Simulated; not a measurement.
SnO$_{2}$: geometry relaxation (part 1 of 2)

The run: geometry relaxation of SnO$_{2}$ (Pnnm, 6 atoms in the cell). Method and program: DFT r2SCAN, scalar-relativistic, plane waves, PAW, no spin polarisation.

The structure derives from a Materials Project entry. Figures and captions count atoms from 1; the log counts them from 0 in places.

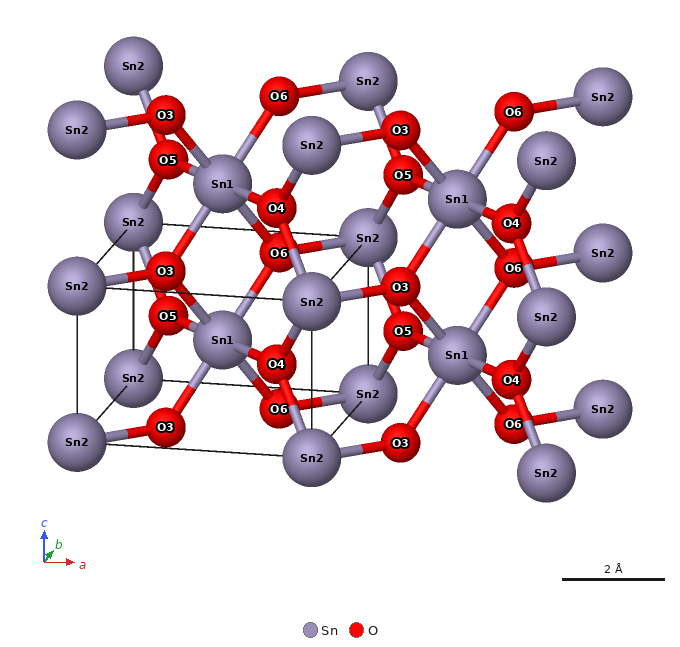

Figure 1. The input geometry (ball-and-stick view of the cell of the calculation, repeated 2 × 1 × 2, seen slightly off an axis; atoms are numbered from 1 in the order of the input). Near neighbours in the crystal (not all of them lie inside the picture): Sn has 6 O at 2.06 to 2.07 Å; O has 3 Sn at 2.06 to 2.07 Å.

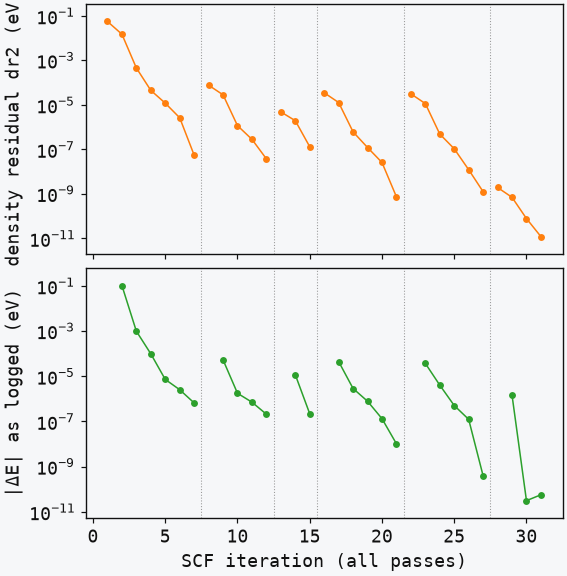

Figure 2. Convergence of the self-consistent field: density residual dr2 and size of the energy change against the SCF iteration. The dotted lines part the SCF passes of the relaxation: geometry steps, rejected trials and re-solves on a re-selected basis. The 6 passes take 3 to 7 iterations each, 31 in all.

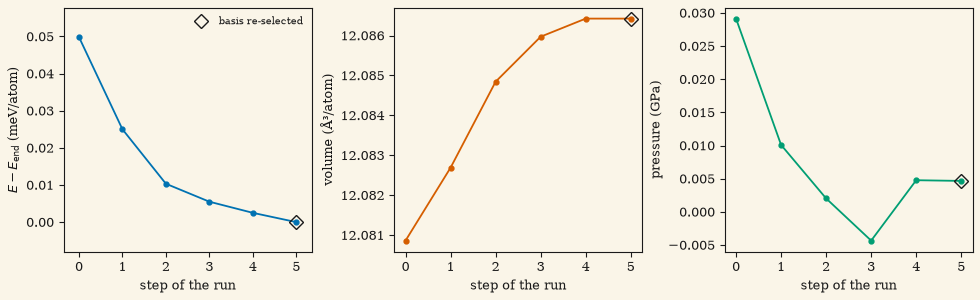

Figure 3. Progress of the relaxation, step by step (the first geometry is step 0 here and step 1 in the log). After 4 geometry steps the energy has fallen by next to nothing (0.0 meV per atom). Largest force component: 0.039 eV/Å at the start, 0.00025 eV/Å at the end. Pressure: 0.03 GPa at the start and 0.00 GPa at the end. The largest moves relative to the cell, 0.007 Å, are those of O3, O4, O5 and O6. Sn stays in place. The space group (tolerance 0.01 Å) goes from Pnnm (No. 58) to P4_2/mnm (No. 136). A last SCF at the same geometry on a re-selected plane-wave basis shifts the energy by next to nothing (0.0 meV per atom). (Atoms are counted from 1 in the order of the input.)

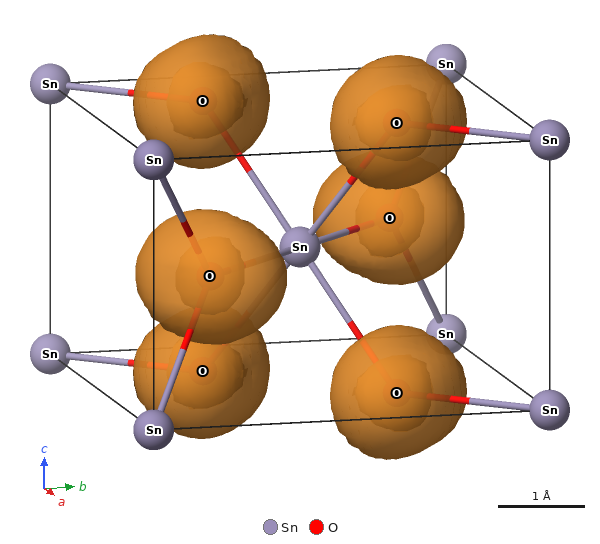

Figure 4. Isosurface of the electron localisation function at 0.75 (orange), seen slightly off an axis. Only the valence region is drawn (cores and ρ < 0.01 e/Å³ removed). Sticks mark near contacts. The outline is the cell set on symmetry axes. Values along some short contacts: Sn–O (2.06 Å): the ELF is about 0.25 at the midpoint. In a PAW calculation such maps are meaningful between the atoms, not at the nuclei.

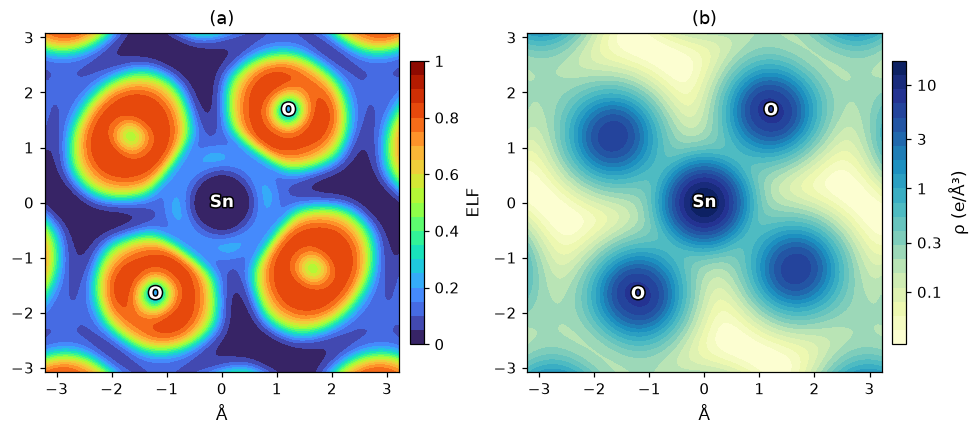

Figure 5. (a) electron localisation function; (b) valence electron density on the (111) plane of the conventional cell. Sn–O (2.06 Å): ρ at the midpoint is about 0.65 e/Å³; the ELF is about 0.25 at the midpoint. Away from the nuclei the density in this plane falls to 0.03 e/Å³ at its lowest.

The input and output of the run follow.

Input
```yaml
crystal:
  lattice:
    - [4.7587776772, 0.0, 0.0]
    - [0.0, 4.7593031996, 0.0]
    - [0.0, 0.0, 3.2004452937]
  atoms:
    - { symbol: Sn, position: [0.5, 0.5, 0.5] }
    - { symbol: Sn, position: [0.0, 0.0, 0.0] }
    - { symbol: O, position: [0.3045817912, 0.3065756181, 0.0] }
    - { symbol: O, position: [0.8045817912, 0.1934243819, 0.5] }
    - { symbol: O, position: [0.1954182088, 0.8065756181, 0.5] }
    - { symbol: O, position: [0.6954182088, 0.6934243819, 0.0] }
basis:
  ecutwfc: 500
kpoints:
  mp_grid: { grid: [6, 6, 8] }
hamiltonian:
  xc: r2scan
scf:
  occupations: { method: gaussian, width: 0.02 }
output:
  forces: true
  stress: true
  eigenvalues: true
  write_density: true
  write_potential: true
  elf: true
  volumetric_format: npy
relax:
  adjacent_minimum: "off"
  f_tol: 0.005
  max_steps: 80
  cell: { stress_tol: 0.05 }
```

Run as:
```bash
dft run input.yaml --threads 1 --pin off --max-ram 2560MiB --backend cpu --events-out ev --progress --plain --runs-dir out
```

Output
```
Engine: dft, x86_64-unknown-linux-gnu
Pseudopotentials: kind: paw
Pseudopotential: Sn, paw, valence charge 14, recommended cutoff 500 eV (meta_gga), Sn.paw
Pseudopotential: O, paw, valence charge 6, recommended cutoff 500 eV (meta_gga), O.paw
Functional definition: r2SCAN
  parameter k0 = 0.174
  parameter k1 = 0.065
  parameter a1 = 4.9479
  exchange = r2scan_x(k0 = k0, k1 = k1, a1 = a1)
  correlation = r2scan_c
Crystal: 6 atoms, lattice volume = 72.485 Å³
Basis set: ecut = 500 eV, 1867 PW (Γ), exchange–correlation on 144×144×96 points (64 copies of the dense FFT grid, shifted against one another)
Bands: 32, of which v1, the nominal top of the filled ones, is band 26 counted from 1 (25 counted from 0)
Symmetry: 8 space group operations
Space group: Pnnm (ITA 58), of the structure as read, at distance tolerance 4.2e-5 Å
k-points: 80 of 288
Non-local potential: Sn, projectors of the file, l = 0: 2, l = 1: 2, l = 2: 2, l = 3: 2
Non-local potential: O, projectors of the file, l = 0: 2, l = 1: 2, l = 2: 1
PAW form: soft (Blöchl's): semilocal exchange-correlation on the pseudo side does not see the compensation charge
PAW frozen core: Sn, regenerated for the run's functional (the file was generated under x = pbe(κ = 0.804, μ = 0.2195149727645171), c = pbe(β = 0.06672455060314922))
PAW frozen core: O, regenerated for the run's functional (the file was generated under x = pbe(κ = 0.804, μ = 0.2195149727645171), c = pbe(β = 0.06672455060314922))
PAW one-centre angular grid: Sn, 590 points (default); XC on 249 of its mesh's 2787 points in the sphere
PAW one-centre angular grid: O, 302 points (default); XC on 160 Gauss nodes
Initial density: superposition of atomic densities (neutral atoms: chi_scale 0, normalization atom), corrected by the library's trained network
Initial wavefunctions: pseudopotential atomic-orbital guess
Functional: x = r2scan, c = r2scan; τ floored in thin density (d = 2e-4 eV/Å³)
SCF iter   1: F=—  HF=-14352.325051 eV  |F-HF|=—  |Δ(HF+E_count)|=         —  Δρ=1.03e-2  dr2=5.57e-2  dr2_τ=2.69e-1  ethr=1.77e-3  ⟨swp⟩=6.3  Hψ=11250  notcnv=0  defer=1
preconditioner: auto → Resta (q_TF=auto, 2.581 Å⁻¹)  ε∞=3.3  [insulator: Δε(μ)=1.815 eV  Ē_g=20.822 eV  σ=0.020 eV  W_gap=1.00  n_scr=18 (ndim 8)  ℏωp=31.5 eV  f_vac=0.029  D(μ)=0.00/eV (n_scr^D=0)  ε∞_Penn≈3.3]
SCF iter   2: F=—  HF=-14352.428538 eV  |F-HF|=—  |Δ(HF+E_count)|=   1.03e-1  Δρ=6.12e-3  dr2=1.49e-2  dr2_τ=9.94e-4  ethr=1.07e-4  ⟨swp⟩=2.8  Hψ=4932  notcnv=0  defer=147
SCF iter   3: F=—  HF=-14352.427558 eV  |F-HF|=—  |Δ(HF+E_count)|=   9.80e-4  Δρ=8.13e-4  dr2=4.53e-4  dr2_τ=1.01e-4  ethr=2.87e-5  ⟨swp⟩=2.0  Hψ=2746  notcnv=0  defer=147
SCF iter   4: F=—  HF=-14352.427656 eV  |F-HF|=—  |Δ(HF+E_count)|=   9.78e-5  Δρ=2.93e-4  dr2=4.47e-5  dr2_τ=4.67e-6  ethr=8.72e-7  ⟨swp⟩=2.1  Hψ=3659  notcnv=0  defer=147
SCF iter   5: F=—  HF=-14352.427663 eV  |F-HF|=—  |Δ(HF+E_count)|=   7.19e-6  Δρ=1.18e-4  dr2=1.19e-5  dr2_τ=6.96e-7  ethr=8.60e-8  ⟨swp⟩=2.0  Hψ=3660  notcnv=0  defer=147
SCF iter   6: F=—  HF=-14352.427660 eV  |F-HF|=—  |Δ(HF+E_count)|=   2.52e-6  Δρ=5.82e-5  dr2=2.62e-6  dr2_τ=7.59e-8  ethr=2.28e-8  ⟨swp⟩=2.0  Hψ=4322  notcnv=0  defer=147
SCF iter   7: F=-14352.427660 eV  HF=-14352.427660 eV  |F-HF|=3.16e-8  |Δ(HF+E_count)|=   6.54e-7  Δρ=8.88e-6  dr2=5.49e-8  dr2_τ=2.53e-9  ethr=1.92e-10  ⟨swp⟩=12.9  Hψ=20022  notcnv=0
SCF 1 converged in 7 iterations: F = -14352.427660 eV  dr2 = 5.49e-8
  greatest PAW one-centre occupation: 0.996 electrons in one spin orbital (limit 2), on the Sn atom at site 1 (counted from 0), in its partial waves of l = 2
relax step   1: F+E_penalty+E_count = -14352.42765962 eV  Δ(F+E_penalty+E_count) = +0.000e0 eV  max|allowed force component| = 3.919e-2 eV/Å  Δτ_max = 0.0000 Å  P = +0.029 GPa  Ω = 72.485 Å³  (7 SCF iters, dr2 threshold 1.00e-7 eV, accepted)
Crystal: 6 atoms, lattice volume = 72.496 Å³
Basis set: ecut = 500 eV, 1859 PW (Γ), exchange–correlation on 144×144×96 points (64 copies of the dense FFT grid, shifted against one another)
Initial density: handed on by an earlier stage of this run
Initial wavefunctions: those handed on with the density
iter 1 solved again at ethr=1.35e-7 eV; its pass at ethr=3.10e-3 eV (dr2=7.02e-5 eV) is discarded
SCF iter   1: F=—  HF=-14352.427757 eV  |F-HF|=—  |Δ(HF+E_count)|=         —  Δρ=5.12e-4  dr2=7.63e-5  dr2_τ=1.46e-3  ethr=1.35e-7  ⟨swp⟩=2.9  Hψ=12999  notcnv=0
preconditioner: auto → Resta (q_TF=auto, 2.581 Å⁻¹)  ε∞=3.3  [insulator: Δε(μ)=1.766 eV  Ē_g=20.784 eV  σ=0.020 eV  W_gap=1.00  n_scr=18 (ndim 8)  ℏωp=31.4 eV  f_vac=0.030  D(μ)=0.00/eV (n_scr^D=0)  ε∞_Penn≈3.3]
SCF iter   2: F=—  HF=-14352.427810 eV  |F-HF|=—  |Δ(HF+E_count)|=   5.28e-5  Δρ=2.78e-4  dr2=2.82e-5  dr2_τ=1.71e-6  ethr=1.35e-7  ⟨swp⟩=2.0  Hψ=3840  notcnv=0
SCF iter   3: F=—  HF=-14352.427808 eV  |F-HF|=—  |Δ(HF+E_count)|=   1.75e-6  Δρ=6.26e-5  dr2=1.16e-6  dr2_τ=3.07e-7  ethr=5.42e-8  ⟨swp⟩=2.0  Hψ=3658  notcnv=0
SCF iter   4: F=—  HF=-14352.427809 eV  |F-HF|=—  |Δ(HF+E_count)|=   7.08e-7  Δρ=3.14e-5  dr2=2.82e-7  dr2_τ=3.14e-8  ethr=2.23e-9  ⟨swp⟩=2.0  Hψ=3416  notcnv=0
SCF iter   5: F=-14352.427809 eV  HF=-14352.427809 eV  |F-HF|=2.59e-8  |Δ(HF+E_count)|=   2.07e-7  Δρ=9.16e-6  dr2=3.74e-8  dr2_τ=6.15e-9  ethr=1.85e-10  ⟨swp⟩=10.4  Hψ=18473  notcnv=0
SCF 2 converged in 5 iterations: F = -14352.427809 eV  dr2 = 3.74e-8
relax step   2: F+E_penalty+E_count = -14352.42780926 eV  Δ(F+E_penalty+E_count) = -1.496e-4 eV  max|allowed force component| = 4.639e-3 eV/Å  Δτ_max = 0.0029 Å  P = +0.010 GPa  Ω = 72.496 Å³  energy of the carried Pulay correction = -5.474e-6 eV  (5 SCF iters, dr2 threshold 9.60e-8 eV, accepted)
Crystal: 6 atoms, lattice volume = 72.509 Å³
iter 1 solved again at ethr=7.17e-9 eV; its pass at ethr=3.10e-3 eV (dr2=3.73e-6 eV) is discarded
SCF iter   1: F=—  HF=-14352.427885 eV  |F-HF|=—  |Δ(HF+E_count)|=         —  Δρ=1.29e-4  dr2=4.81e-6  dr2_τ=5.91e-5  ethr=7.17e-9  ⟨swp⟩=3.0  Hψ=13701  notcnv=0
preconditioner: auto → Resta (q_TF=auto, 2.581 Å⁻¹)  ε∞=3.3  [insulator: Δε(μ)=1.768 eV  Ē_g=20.786 eV  σ=0.020 eV  W_gap=1.00  n_scr=18 (ndim 8)  ℏωp=31.4 eV  f_vac=0.030  D(μ)=0.00/eV (n_scr^D=0)  ε∞_Penn≈3.3]
SCF iter   2: F=—  HF=-14352.427897 eV  |F-HF|=—  |Δ(HF+E_count)|=   1.16e-5  Δρ=7.28e-5  dr2=1.94e-6  dr2_τ=9.00e-8  ethr=7.17e-9  ⟨swp⟩=2.0  Hψ=4060  notcnv=0
SCF iter   3: F=-14352.427897 eV  HF=-14352.427897 eV  |F-HF|=1.55e-8  |Δ(HF+E_count)|=   2.17e-7  Δρ=1.94e-5  dr2=1.31e-7  dr2_τ=2.94e-8  ethr=2.95e-10  ⟨swp⟩=7.5  Hψ=18076  notcnv=0
SCF 3 converged in 3 iterations: F = -14352.427897 eV  dr2 = 1.31e-7
relax step   3: F+E_penalty+E_count = -14352.42789734 eV  Δ(F+E_penalty+E_count) = -8.808e-5 eV  max|allowed force component| = 6.075e-3 eV/Å  Δτ_max = 0.0005 Å  P = +0.002 GPa  Ω = 72.509 Å³  energy of the carried Pulay correction = -1.193e-5 eV  (3 SCF iters, dr2 threshold 1.53e-7 eV, accepted)
Crystal: 6 atoms, lattice volume = 72.516 Å³
iter 1 solved again at ethr=6.37e-8 eV; its pass at ethr=3.10e-3 eV (dr2=3.31e-5 eV) is discarded
```
